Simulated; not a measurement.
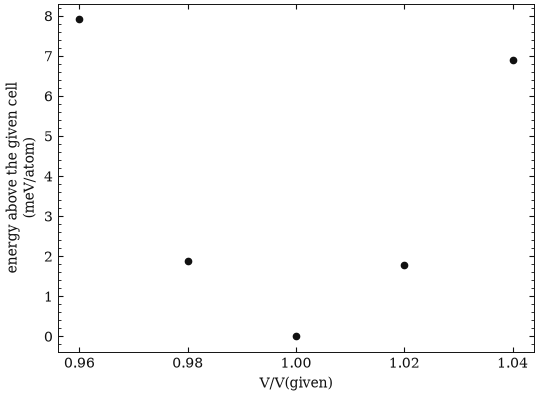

The figure shows the energy above the given cell against V/V(given).

How it was computed, with an electronic-structure code: plane-wave density functional theory, PAW datasets, Gaussian smearing 0.05 eV: equation of state, the given zero-pressure cell scaled in volume with shape and atoms relaxed (as far as symmetry leaves them free). Level: revPBE with D3(BJ), no spin polarisation. The state reached is without moments.

Q: For which of these solids was it computed?
A. MgO, Fm-3m (No. 225), 9.2 Å³/atom
B. SbPd, P6_3/mmc (No. 194), 19.8 Å³/atom
C. ZrSe₂, P-3m1 (No. 164), 23.4 Å³/atom

A: A, MgO: energy above the given cell from 0.00 meV/atom to 7.91 meV/atom. The others give: SbPd, energy above the given cell from 0.00 meV/atom to 13.82 meV/atom; ZrSe₂, energy above the given cell from 0.00 meV/atom to 5.50 meV/atom.

For SbPd, limits of the calculation: no spin-orbit coupling, which matters for these elements.

Timing: 15 of the runs behind this (inputs of 2 to 4 atoms) needed 0.38 to 4.2 s of wall time each (median 2.7 s), on 4 threads of Arm Neoverse V1 or Arm Neoverse V2. The hosts were shared, so the times are rough. The program was a development build.
